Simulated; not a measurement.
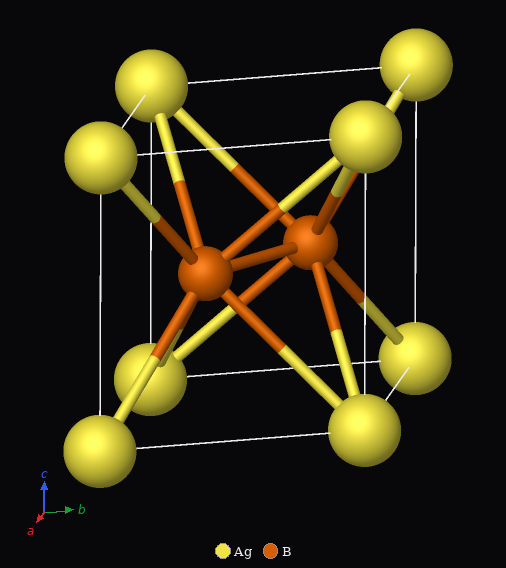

Crystal structure, ball-and-stick style, seen slightly off an axis. The frame is the unit cell; atoms at its boundary are shown with their periodic copies.

The lattice constants are a = 3.000 Å, b = 3.026 Å, c = 3.240 Å, α = 90.41°, β = 91.14°, γ = 120.85°.

### What is the chemical formula?

AgB2. The cell holds 1 Ag, 2 B, counting shared atoms by their share.

### How do the bonded atoms link up through the crystal?

The bonds build a three-dimensional framework.

### What is the undistorted parent?

Strictly the space group is P-1 (No. 2, within 0.01 Å). It is a distorted form of a primitive hexagonal structure, space group P6/mmm (No. 191) within 0.25 Å: AlB₂ type.

Its origin is a structure as deposited in the Crystallography Open Database. The cell was then strained or its atoms displaced on purpose. An electronic-structure calculation with the program was run on it.

At this level of theory the run's own cell isn't at rest (compressed, at 47 GPa), so its distances can differ from those at equilibrium, the more so the softer the solid.

Timing: the run behind this (3 atoms in its input) needed 17 s (wall time) on one thread of Intel Xeon 6975P-C (Granite Rapids), with a peak memory of 0.88 GiB. Launch command: `dft run input.yaml --threads 1 --pin off --max-ram 4096MiB --backend cpu --events-out ev --progress --plain --runs-dir out`. The host was shared, and the program was a development build.
